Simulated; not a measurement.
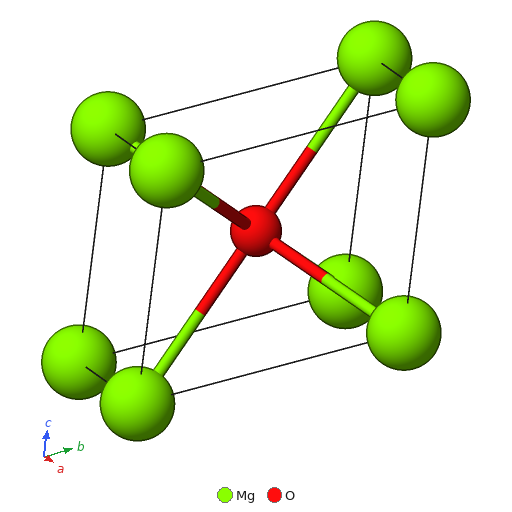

System: MgO, space group Fm-3m (No. 225). The picture shows the cell.

The given structure:
```yaml
crystal:
  lattice:
    - [0.00000, 2.13515, 2.13515]
    - [2.13515, 0.00000, 2.13515]
    - [2.13515, 2.13515, 0.00000]
  atoms:
    - { symbol: Mg, position: [0.00000, 0.00000, 0.00000] }
    - { symbol: O, position: [0.50000, 0.50000, 0.50000] }
```

How it was computed, with an electronic-structure code: deformation of a crystal at fixed volume, lengths along the axis scaled against those across it, fractional coordinates fixed, by plane-wave density functional theory with PAW datasets, free energies less that of the undisturbed cell, pressure positive in compression; scalar-relativistic. Level: r2SCAN, no spin polarisation.

- wave cutoff: 500 eV
- k mesh: 10×10×10
- occupations: Gaussian
- smearing width: 0.05 eV
- k shift: (0, 0, 0) (mesh steps)
- start: as given
- path: tetragonal
- axis direction: (0, 0, 1) (Cartesian unit vector)

What does the calculation give for the energy change and pressure against relative axial ratio? The relative axial ratio takes the values 0.650, 0.707, 0.780, 0.850, 0.920, 0.960, 1.000, 1.050, 1.100, 1.200, 1.300, 1.414, 1.500.

The energy change is 1421 meV/atom at relative axial ratio 0.650 and 485 meV/atom at 1.500; the lowest computed point is at relative axial ratio 1.000 (0 meV/atom), in a single well. The pressure goes from 71.9 GPa at relative axial ratio 0.650 to 34.6 GPa at 1.500, not monotonically, with a low of −7.1 GPa at 1.000, and changes sign near 0.87 and 1.17.

```csv
axial ratio relative to the start,energy change (meV/atom),pressure (GPa)
0.650,1421,71.9
0.707,765,40.3
0.780,317,15.2
0.850,114,1.8
0.920,26,-4.9
0.960,6,-6.6
1.000,0,-7.1
1.050,7,-6.4
1.100,27,-4.5
1.200,94,2.0
1.300,193,11.0
1.414,343,23.8
1.500,485,34.6
```

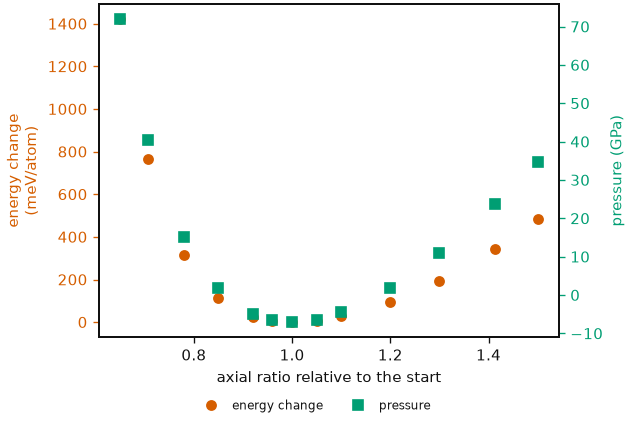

Limits of the calculation: reference crystal is not relaxed.

Cost: 13 of the runs behind this (r2SCAN single point; inputs of 2 atoms) took 4.6 to 9.7 s of wall time each (median 7.1 s), on one thread of Intel Xeon at 2.5 GHz (Skylake/Cascade Lake). Launch command: `dft run input.yaml --threads 1 --pin off --max-ram 2560MiB --backend cpu --events-out ev --progress --plain --runs-dir out`. The hosts were shared, so the times are rough. The program was a development build.
